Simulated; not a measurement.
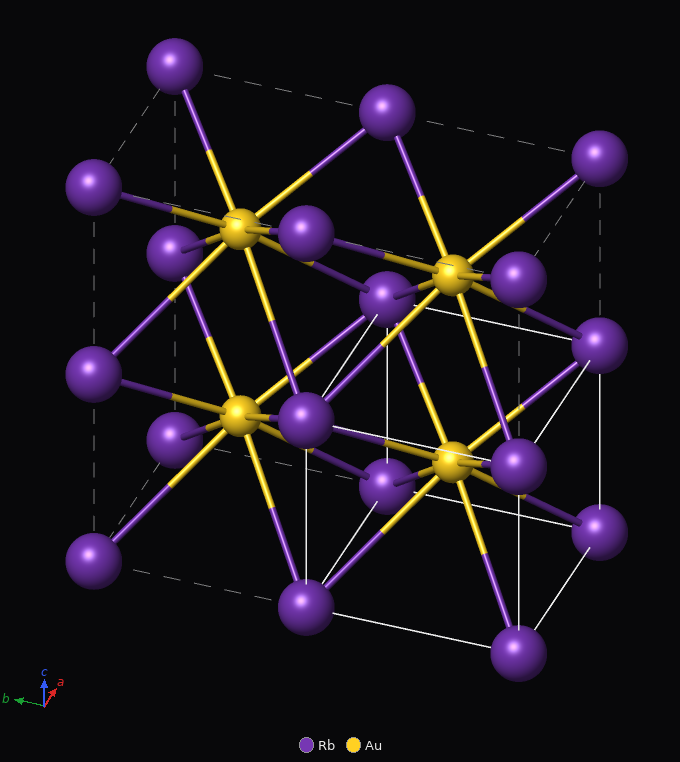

Crystal structure, ball-and-stick style, seen from a general direction. One conventional unit cell is drawn solid; the view covers 1×2×2 cells. Cell: a = 4.098 Å, b = 4.098 Å, c = 4.098 Å, α = 90.00°, β = 90.00°, γ = 90.00°.

The solid is RbAu. The symmetry is that of P4mm (No. 99), on a primitive tetragonal lattice. In the cell are 1 Rb, 1 Au, which makes 1 formula unit. Neighbours within bonding distance: Rb 8 and Au 8.

The structure was taken from a measured structure from the Crystallography Open Database. The cell was then strained or its atoms displaced on purpose. It went into a calculation with the program.

The LDA single point behind this (2 atoms in its input) needed 4.9 s of wall time on one thread of Intel Xeon 6975P-C (Granite Rapids), with a peak memory of 0.43 GiB. The host was shared with other jobs. The program was a development build.
